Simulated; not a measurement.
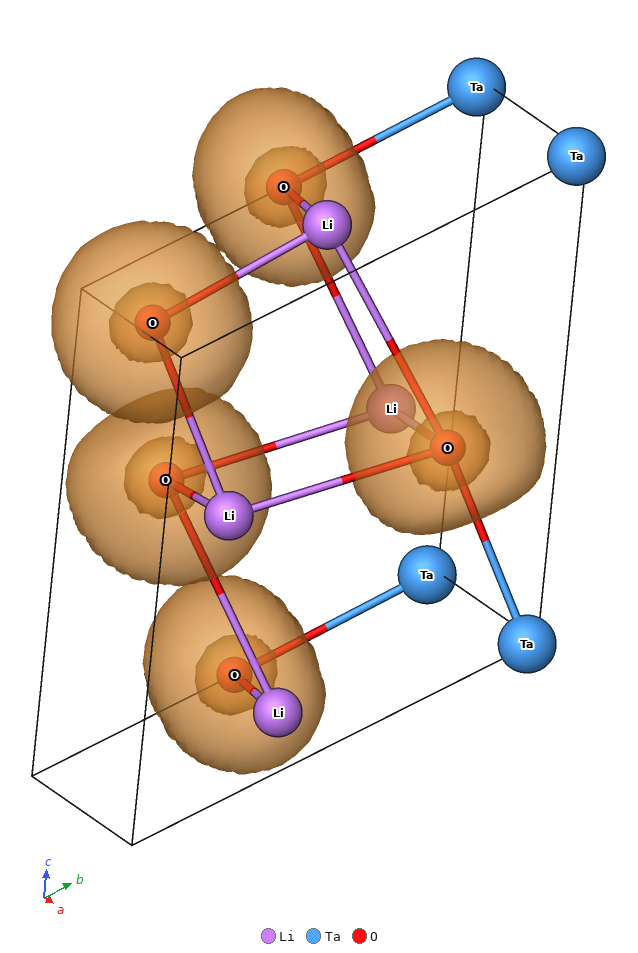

The picture shows: Li3TaO4. Isosurface of the electron localisation function at 0.7 (orange), seen slightly off an axis. Only the valence region is drawn (cores and ρ < 0.01 e/Å³ removed). Sticks mark near contacts.

Space group P1; a structure from a database of computed crystals, not necessarily the ambient phase; changed on purpose from its base cell (all atoms moved at random (sigma 0.1 A a component), cell strained at random (sigma 0.01)); not relaxed (largest force 1.9 eV/Å); computed pressure about −8 GPa in this cell.

Method: DFT PBEsol, scalar-relativistic, plane waves, PAW.

Core electrons are frozen (PAW), and the valence fields are smoothed inside the atomic spheres.

```yaml
crystal:
  lattice:
    - [-4.13794, -0.02789, -0.02462]
    - [-0.02789, -4.14713, -0.02272]
    - [-2.05693, -2.06353, 4.31801]
  atoms:
    - { symbol: Li, position: [0.48757, 0.48644, 0.99594] }
    - { symbol: Li, position: [0.26069, 0.76359, 0.47059] }
    - { symbol: Li, position: [0.72118, 0.24257, 0.53499] }
    - { symbol: Ta, position: [0.00721, 0.97174, 0.00708] }
    - { symbol: O, position: [0.53273, 0.04628, 0.98615] }
    - { symbol: O, position: [0.21557, 0.21162, 0.54909] }
    - { symbol: O, position: [0.02508, 0.49258, 0.00508] }
    - { symbol: O, position: [0.74997, 0.78519, 0.45109] }
```

Q: Describe the localisation domains.

A: The surface consists of four regions wrapped around O (the valence shell of each), counted in one cell of 8 atoms. Any copies at cell faces, edges or corners count once. Profiles from the grid: Li–O (1.85 Å): the ELF peaks at about 0.85 in the valence shell of O, 0.6 Å from its nucleus, and falls to about 0.05 next to Li; a closed-shell, largely ionic contact. Ta–O (1.94 Å): the ELF peaks at about 0.80 in the valence shell of O, 0.6 Å from its nucleus, and drops to about 0.25 between the two atoms: no localised pair shows between them.

Cost: the PBEsol single point behind this (8 atoms in its input) took 67 s of wall time on 2 threads of Arm Neoverse V2, with a peak memory of 1 GiB. Launch command: `dft run input.yaml --threads 2 --pin off --max-ram 5120MiB --backend cpu --events-out ev --progress --plain --runs-dir out`. The host was shared, so the time is rough. The program was a development build.
